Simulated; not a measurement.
# Two runs on Rh

System: Rh (P2₁/m, 2 atoms in the cell).
Method of run A: DFT PBEsol, scalar-relativistic, plane waves, PAW, no spin polarisation.

The structure derives from a Materials Project entry. Text and figures count atoms from 1; the logs count them from 0 in places.

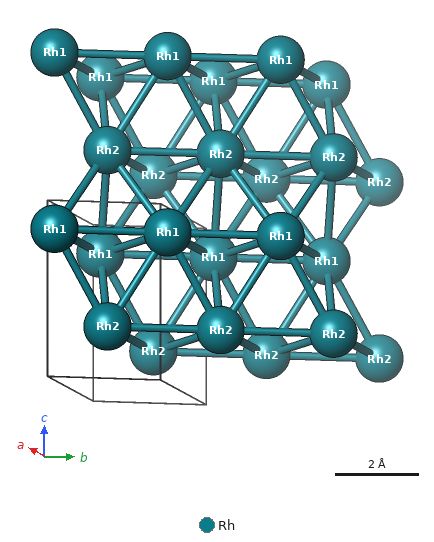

The structure as given in the input (ball-and-stick view of the cell of the calculation, repeated 2 × 3 × 2, seen at an oblique angle; atoms are numbered from 1 in the order of the input). An atom can appear more than once, as a periodic image. Near neighbours in the periodic cell (some may lie outside the picture): Rh has 12 Rh at 2.68 to 2.78 Å.

### Input, run A
```yaml
crystal:
  lattice:
    - [2.7309790422, -0.0546195808, 0.0]
    - [-1.4127914657, 2.3924070182, 0.0]
    - [0.0, 0.0, 4.428489]
  atoms:
    - { symbol: Rh, position: [0.6666666667, 0.3333333333, 0.75] }
    - { symbol: Rh, position: [0.3333333333, 0.6666666667, 0.25] }
basis:
  ecutwfc: 420
kpoints:
  mp_grid: { grid: [18, 18, 12] }
hamiltonian:
  xc: pbesol
scf:
  occupations: { method: gaussian, width: 0.15 }
output:
  forces: true
  stress: true
  eigenvalues: true
```

Command:
```bash
dft run input.yaml --threads 1 --pin off --max-ram 2560MiB --backend cpu --events-out ev --progress --plain --runs-dir out
```

Hardware: 1 thread of Intel Xeon @ 2.70GHz, 189 GiB of memory available, shared host.

### Output, shortened to warnings, some set-up lines, iterations and results (run A)
```
Basis set: ecut = 420 eV, 563 PW (Γ), exchange–correlation on 40×40×60 points (8 copies of the dense FFT grid, shifted against one another)
Symmetry: 4 space group operations
k-points: 1148 of 3888
Initial density: superposition of atomic densities (neutral atoms: chi_scale 0, normalization atom), corrected by the library's trained network
[...]
SCF iter   1: F=—  HF=-12677.350812 eV  |F-HF|=—  |Δ(HF+E_count)|=         —  Δρ=1.30e-2  dr2=3.27e-2  ethr=1.77e-3  ⟨swp⟩=4.6  Hψ=90390  notcnv=0
SCF iter   2: F=—  HF=-12677.346020 eV  |F-HF|=—  |Δ(HF+E_count)|=   4.79e-3  Δρ=6.81e-3  dr2=8.94e-3  ethr=9.62e-5  ⟨swp⟩=1.3  Hψ=36590  notcnv=0
SCF iter   3: F=—  HF=-12677.343270 eV  |F-HF|=—  |Δ(HF+E_count)|=   2.75e-3  Δρ=4.45e-4  dr2=1.98e-5  ethr=2.63e-5  ⟨swp⟩=2.0  Hψ=33840  notcnv=0
SCF iter   4: F=—  HF=-12677.343302 eV  |F-HF|=—  |Δ(HF+E_count)|=   3.25e-5  Δρ=8.75e-5  dr2=5.75e-7  ethr=5.84e-8  ⟨swp⟩=2.1  Hψ=37447  notcnv=0
SCF iter   5: F=-12677.343302 eV  HF=-12677.343302 eV  |F-HF|=3.03e-8  |Δ(HF+E_count)|=   3.36e-8  Δρ=2.61e-5  dr2=5.76e-8  ethr=1.69e-9  ⟨swp⟩=2.9  Hψ=47686  notcnv=0
SCF iter   6: F=-12677.343302 eV  HF=-12677.343302 eV  |F-HF|=1.46e-11  |Δ(HF+E_count)|=   1.56e-8  Δρ=2.07e-6  dr2=4.01e-10  ethr=1.69e-10  ⟨swp⟩=2.0  Hψ=83375  notcnv=0
SCF 1 converged in 6 iterations: F = -12677.343302 eV  dr2 = 4.01e-10
SCF converged after 6 iterations
Free energy (F): -12677.343302 eV
Harris-Foulkes:  -12677.343302 eV  (|F-HF|=1.46e-11)
Internal energy: -12677.305252 eV  (E = F + TS)
E sigma→0 (E₀):  -12677.324277 eV
Entropy (-TS):   -0.038051 eV (-19.025 meV/atom)
Fermi energy:    21.228567 eV
--- Per-component energies (eV) ---
  E_band       = -207.132470
  E_kinetic    = 1143.732272
  E_local      = -3224.363396  (includes V_loc(G=0)·N_el)
  E_nonlocal   = 712.906334
  E_hartree    = 1129.057378
  E_xc         = -440.017221
  E_vxc        = -554.316813  (∫ρ·V_xc dr)
  E_paw        = -7047.589475  (= ΣΔE_a)
  E_vpaw       = -543.208014  (= ΣTr[D̂ρ^β])
  E_aug_tail   = 0.001654  (compensation charges beyond the density's cutoff)
  E_ewald      = -4951.585196
  E_core_change = 0.552399  (= ΣΔE_core)
  E_smearing   = -0.038051  (= −TS)
  E_closure    = -0.000000  (closes the sum)
  Σ components = -12677.343302   (vs F -12677.343302, Δ=0.00e0)
--- Forces (eV/Å), atoms counted from 1 ---
  atom   1  Rh    -0.07111618    -0.00137049    -0.00000000
  atom   2  Rh     0.07111618     0.00137049     0.00000000
  max |Σ_I F_I| component: 0.00e0 eV/Å
--- Stress (GPa, compression-positive) ---
      -12.813455       5.276716      -0.000000
        5.276716     -12.189222      -0.000000
       -0.000000      -0.000000     -14.836466
  P = ⅓ Tr σ = -13.2797 GPa (-132.797 kbar)
```

For run B the input was changed thus:
```diff
-    - [2.7309790422, -0.0546195808, 0.0]
-    - [-1.4127914657, 2.3924070182, 0.0]
+    - [2.7309790422, 0.034137238, 0.0]
+    - [-1.3359258058, 2.3480286088, 0.0]
```

Predict how the results change.

With the same functional and potentials, run B lies 5.5 meV per atom lower. The pressure goes from −13.28 to −13.52 GPa. The largest force goes from 0.071 to 0.044 eV/Å. The number of SCF iterations is the same. The plane waves at Γ go from 563 to 561. On the same kind of shared host run B took about 0.59 times as long.

### Output, shortened to warnings, some set-up lines, iterations and results (run B)
```
Basis set: ecut = 420 eV, 561 PW (Γ), exchange–correlation on 40×40×60 points (8 copies of the dense FFT grid, shifted against one another)
Symmetry: 4 space group operations
k-points: 1148 of 3888
Initial density: superposition of atomic densities (neutral atoms: chi_scale 0, normalization atom), corrected by the library's trained network
[...]
SCF iter   1: F=—  HF=-12677.361756 eV  |F-HF|=—  |Δ(HF+E_count)|=         —  Δρ=1.30e-2  dr2=3.28e-2  ethr=1.77e-3  ⟨swp⟩=4.6  Hψ=90543  notcnv=0
SCF iter   2: F=—  HF=-12677.356962 eV  |F-HF|=—  |Δ(HF+E_count)|=   4.79e-3  Δρ=6.81e-3  dr2=8.98e-3  ethr=9.65e-5  ⟨swp⟩=1.3  Hψ=36835  notcnv=0
SCF iter   3: F=—  HF=-12677.354200 eV  |F-HF|=—  |Δ(HF+E_count)|=   2.76e-3  Δρ=4.37e-4  dr2=1.92e-5  ethr=2.64e-5  ⟨swp⟩=2.0  Hψ=33828  notcnv=0
SCF iter   4: F=—  HF=-12677.354232 eV  |F-HF|=—  |Δ(HF+E_count)|=   3.27e-5  Δρ=8.47e-5  dr2=5.39e-7  ethr=5.64e-8  ⟨swp⟩=2.0  Hψ=37015  notcnv=0
SCF iter   5: F=-12677.354232 eV  HF=-12677.354232 eV  |F-HF|=3.57e-8  |Δ(HF+E_count)|=   1.62e-8  Δρ=2.73e-5  dr2=6.43e-8  ethr=1.58e-9  ⟨swp⟩=2.9  Hψ=47136  notcnv=0
SCF iter   6: F=-12677.354232 eV  HF=-12677.354232 eV  |F-HF|=6.55e-11  |Δ(HF+E_count)|=   1.85e-8  Δρ=2.08e-6  dr2=4.10e-10  ethr=1.89e-10  ⟨swp⟩=2.0  Hψ=85292  notcnv=0
SCF 1 converged in 6 iterations: F = -12677.354232 eV  dr2 = 4.10e-10
SCF converged after 6 iterations
Free energy (F): -12677.354232 eV
Harris-Foulkes:  -12677.354232 eV  (|F-HF|=6.55e-11)
Internal energy: -12677.316123 eV  (E = F + TS)
E sigma→0 (E₀):  -12677.335177 eV
Entropy (-TS):   -0.038110 eV (-19.055 meV/atom)
Fermi energy:    21.222869 eV
--- Per-component energies (eV) ---
  E_band       = -207.350433
  E_kinetic    = 1143.668442
  E_local      = -3224.195143  (includes V_loc(G=0)·N_el)
  E_nonlocal   = 712.875780
  E_hartree    = 1128.891127
  E_xc         = -440.003313
  E_vxc        = -554.298150  (∫ρ·V_xc dr)
  E_paw        = -7047.574318  (= ΣΔE_a)
  E_vpaw       = -543.186078  (= ΣTr[D̂ρ^β])
  E_aug_tail   = 0.001658  (compensation charges beyond the density's cutoff)
  E_ewald      = -4951.532755
  E_core_change = 0.552399  (= ΣΔE_core)
  E_smearing   = -0.038110  (= −TS)
  E_closure    = 0.000000  (closes the sum)
  Σ components = -12677.354232   (vs F -12677.354232, Δ=0.00e0)
--- Forces (eV/Å), atoms counted from 1 ---
  atom   1  Rh     0.04423527    -0.00053152     0.00000000
  atom   2  Rh    -0.04423527     0.00053152    -0.00000000
  max |Σ_I F_I| component: 6.94e-18 eV/Å
--- Stress (GPa, compression-positive) ---
      -12.984058      -3.297506      -0.000000
       -3.297506     -12.737204      -0.000000
       -0.000000      -0.000000     -14.842722
  P = ⅓ Tr σ = -13.5213 GPa (-135.213 kbar)
```

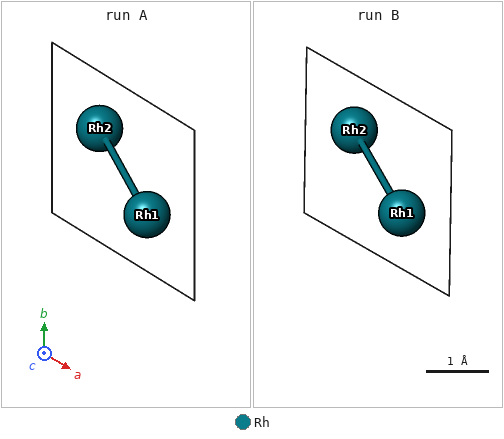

The two input geometries at one scale (ball-and-stick view of the cell of the calculation, along the c axis). The atoms keep their places relative to the cell (all moves are under 0.005 Å). The drawn cell changes at constant volume: a 2.732 → 2.731 Å (0.0 %), b 2.778 → 2.701 Å (−2.8 %), c stays at 4.428 Å, γ 121.7° → 118.9°. Among the contacts that change: Rh1–Rh1 2.778 → 2.701 Å, Rh1–Rh2 2.734 → 2.708 Å.

### The two runs side by side

| quantity | run A | run B |
| --- | --- | --- |
| outcome | converged | converged |
| free energy per atom (eV) | −6338.6717 | −6338.6771 |
| energy per atom, smearing taken to zero (eV) | −6338.6621 | −6338.6676 |
| gap on the mesh (eV) | 0.00 | 0.00 |
| pressure (GPa) | −13.28 | −13.52 |
| largest force (eV/Å) | 0.071 | 0.044 |
| SCF iterations | 6 | 6 |
| irreducible k-points | 1148 | 1148 |
| plane waves at Γ | 563 | 561 |
| wall time (shared host) | 41 s | 24 s |

For run A: The cell is under a tension of 13.3 GPa at this level, so it is not at its volume of zero pressure. For run B: The cell is under a tension of 13.5 GPa at this level, so it is not at its volume of zero pressure.
